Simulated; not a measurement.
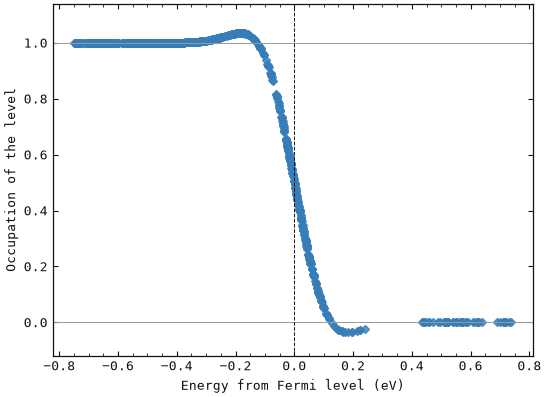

Occupations of the one-electron levels of the k mesh against their energy, from a run on FeAgO$_{2}$, space group R-3m (No. 166), 4 atoms in the cell, with the program.

Question: Name the smearing function and its width.

Answer: Methfessel-Paxton smearing with a width of 0.15 eV. The occupations overshoot on both sides, up to 1.035 below the Fermi level and down to −0.035 above it; for the first-order scheme these extremes (±0.035) lie 1.22 widths, here 0.18 eV, from the Fermi level.

Run time: the run behind this (4 atoms in its input) took 11 min of wall time on one thread of Arm Neoverse V1. The host was shared, and the program was a development build.
